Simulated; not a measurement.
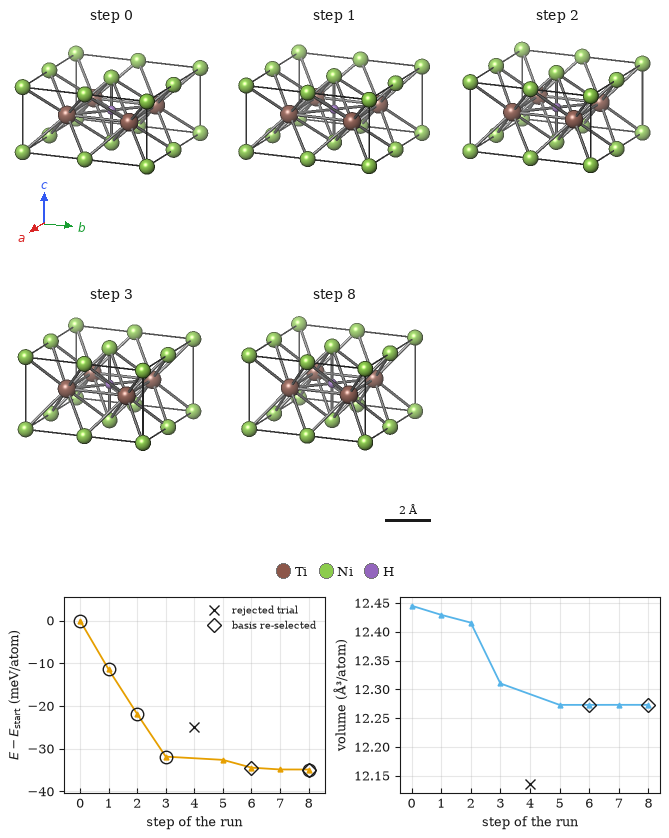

Frames of a relaxation of a crystal of Ti₄Ni₄H (set up in P4/mmm) (coarse preliminary run), marked on the history of the run. A ball-and-stick model of the cell of the calculation, seen slightly off an axis.

Case: 1 H put on empty site 1 of 4 host cells, relaxed.

Computed with an electronic-structure code, DFT PBE, scalar-relativistic, plane waves, PAW. (plane-wave cutoff 420 eV; k-point mesh 4 × 4 × 6; occupations gaussian; smearing width 0.1 eV; no spin polarisation; cell and atoms relaxed; force threshold 0.0325 eV/Å; at most 70 steps)

### Describe the path.

Over 5 accepted moves (8 points after the start) the energy falls by 34.9 meV per atom. The largest force component goes from 0.37 to 0.0073 eV/Å. The pressure goes from 0.84 to 0.14 GPa. The line search rejected the trial step at point 4 of the run, counted from 0. At 2 points the geometry stayed and the basis and grid were re-selected for the new cell (energy shift of 1.8 meV per atom at most each time). The largest moves relative to the cell, 0.028 Å, are those of Ti atoms. Ni and H stay in place. The drawn cell changes as follows: a = b 6.073 → 5.673 Å (−6.6 %), c 3.037 → 3.432 Å (+13.0 %); the volume changes by −1.4 %. Near-neighbour distances that change, for instance: Ti–Ti 3.037 → 3.432 Å, Ti–Ti 3.037 → 2.797 Å, H–Ni 1.518 → 1.716 Å, Ti–Ti 3.037 → 2.876 Å. The space group stays P4/mmm (No. 123). Energy changes below include the shifts from bases selected anew. From step 0 to 1: Ti atoms move most (0.04 Å), volume −0.1 %, energy −11.4 meV per atom. From step 1 to 2: volume −0.1 %, energy −10.4 meV per atom. From step 2 to 3: volume −0.9 %, energy −10.0 meV per atom. From step 3 to 8: volume −0.3 %, energy −3.0 meV per atom.

| step | E − E(0), meV/atom | largest force component, eV/Å | pressure, GPa | volume, Å³/atom | note |
| --- | --- | --- | --- | --- | --- |
| 0 | 0.00 | 0.3682 | 0.84 | 12.445 |  |
| 1 | -11.43 | 0.0667 | 0.68 | 12.429 |  |
| 2 | -21.86 | 0.1576 | -0.05 | 12.416 |  |
| 3 | -31.84 | 0.0547 | -0.21 | 12.310 |  |
| 4 | -24.90 | 0.1281 | 0.48 | 12.135 | rejected |
| 5 | -32.60 | 0.0046 | -0.05 | 12.273 |  |
| 6 | -34.42 | 0.0045 | 0.33 | 12.273 | same geometry, new basis |
| 7 | -34.85 | 0.0073 | 0.14 | 12.273 |  |
| 8 | -34.86 | 0.0073 | 0.14 | 12.273 | same geometry, new basis |

Time and hardware: the PBE cell relaxation behind this (9 atoms in its input) needed 71 s on 2 threads of Arm Neoverse V2, with a peak memory of 0.54 GiB. The command was `dft run input.yaml --threads 2 --pin off --max-ram 5120MiB --backend cpu --events-out ev --progress --plain --runs-dir out`. The machine was shared, so the time is rough. The program was a development build.
